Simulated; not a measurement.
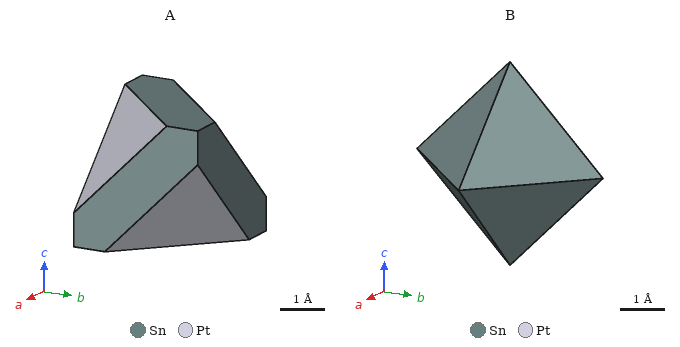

Computed Voronoi cells of the 2 sites of this structure, drawn to one scale and in one orientation; each face has the colour of the neighbour behind it.

Sn2Pt, space group Fm-3m (No. 225), a = 6.455 Å, b = 6.455 Å, c = 6.455 Å, α = 90.00°, β = 90.00°, γ = 90.00°

```json
{"site": "Sn", "Wyckoff": "8c", "x": "0.2500", "y": "0.7500", "z": "0.7500"}
{"site": "Pt", "Wyckoff": "4a", "x": "0.0000", "y": "0.0000", "z": "0.0000"}
```

Source: coordinates from a relaxation with DFT PBEsol, scalar-relativistic, plane waves, PAW.

Which cell belongs to which site?

Answer. A is Sn (10 faces above 1 % of the solid angle, 24.2 Å³, facing Sn 50 %, Pt 50 %); B is Pt (8 faces above 1 % of the solid angle, 18.9 Å³, facing only Sn).

Time and hardware: a run of the PBEsol cell relaxation behind this (3 atoms in its input) took 36 s of wall time on one thread of Arm Neoverse V1, with a peak memory of 0.42 GiB. The host was shared, so the time is rough. The program was a development build.
